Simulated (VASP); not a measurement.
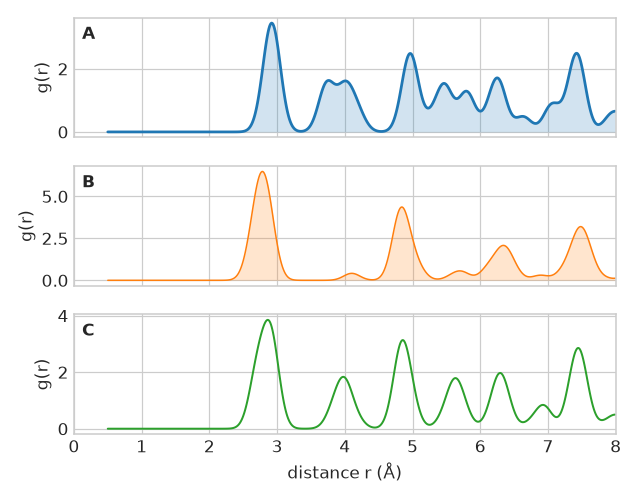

Partial pair correlation functions g(r) computed from the static structure of Ti₂Ga₃, each distance broadened by a Gaussian of σ = 0.12 Å. Basis of the simulation: an entry of the Crystallography Open Database, as set up for an electronic-structure calculation.

```
CELL_PARAMETERS angstrom
6.28400 0.00000 0.00000
0.00000 6.28400 0.00000
0.00000 0.00000 4.01000
ATOMIC_POSITIONS crystal
Ga 0.39100 0.81400 0.00000
Ga 0.81400 0.60900 0.00000
Ga 0.60900 0.18600 0.00000
Ga 0.18600 0.39100 0.00000
Ga 0.50000 0.50000 0.50000
Ga 0.00000 0.00000 0.00000
Ti 0.12500 0.69100 0.50000
Ti 0.69100 0.87500 0.50000
Ti 0.87500 0.30900 0.50000
Ti 0.30900 0.12500 0.50000
```

> Which pair of elements belongs to which panel?

panel A is Ti–Ti (first distance 2.87 Å); panel B is Ga–Ti (first distance 2.64 Å); panel C is Ga–Ga (first distance 2.71–2.72 Å).

> Give the first two coordination shells of each pair (distances closer than 0.12 Å counted as one shell; neighbours averaged over all atoms of the first element).

| pair | first shell (Å) | neighbours in it | second shell (Å) | neighbours in the second |
| --- | --- | --- | --- | --- |
| Ti–Ti | 2.87–2.96 | 3 Ti per Ti | 3.74 | 2 |
| Ga–Ti | 2.64–2.90 | 6 Ti per Ga | 4.11 | 0.67 |
| Ga–Ga | 2.71–2.72 | 2 Ga per Ga | 2.90–2.95 | 4 |

The PBE single point behind this (10 atoms in its input) needed 4.5 min of wall time on one MPI rank of AMD EPYC 9R45 (Zen 5). The command was `mpirun -np 1 vasp_std > vasp.out`. The host was shared, so the time is rough.
